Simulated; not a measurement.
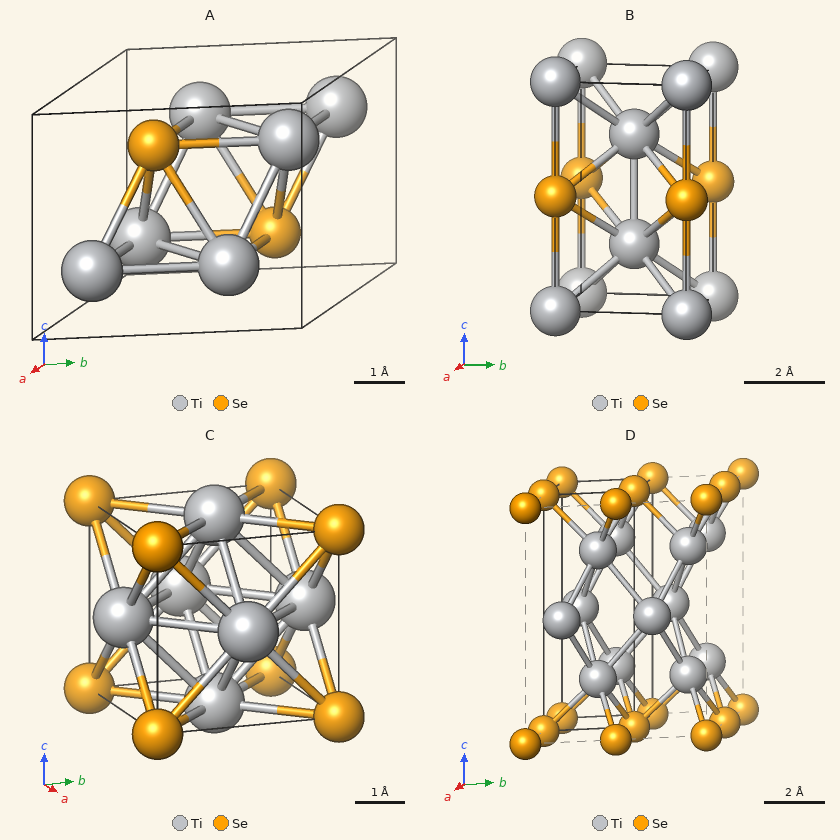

Four structures of Ti$_{3}$Se, each relaxed to rest (conventional cells in solid outline, small ones repeated, each panel with its own scale). Method: DFT PBE, scalar-relativistic, plane waves, PAW, without spin polarisation.

What are the structures shown?

Answer. A: 8 atoms a cell on a primitive hexagonal lattice, P6_3/mmc; B: 4 atoms a cell on a primitive tetragonal lattice, P4/mmm; C: Cu₃Au (L1₂) type, Pm-3m; D: 4 atoms a cell on a primitive hexagonal lattice, P-6m2.

Which of these is lowest in energy, and how far above it do the others lie?

Answer. B, then D (+11 meV/atom), C (+153 meV/atom) and A (+179 meV/atom), energies at zero smearing.

Collect the results in a table.

Answer.
| panel | structure | E − E(lowest) (meV/atom) | volume (Å³/atom) | gap (eV) |
| --- | --- | --- | --- | --- |
| B | P4/mmm | 0 | 16.3 | metal |
| D | P-6m2 | 11 | 17.6 | metal |
| C | Pm-3m | 153 | 15.9 | metal |
| A | P6_3/mmc | 179 | 16.0 | metal |

Some of these may be structure types tried for this composition rather than known phases, and the most stable form need not be among them. Gaps are taken on the k-mesh, the band path or extra points of each run.

Cost: 4 timed runs behind this (PBE cell relaxation; inputs of 4 to 8 atoms) took 21 s to 3 min of wall time each, on one thread of various Arm Neoverse and Intel Xeon processors. Launch command: `dft run input.yaml --threads 1 --pin off --max-ram 2560MiB --backend cpu --events-out ev --progress --plain --runs-dir out`. The hosts were shared, so the times are rough. The program was a development build.
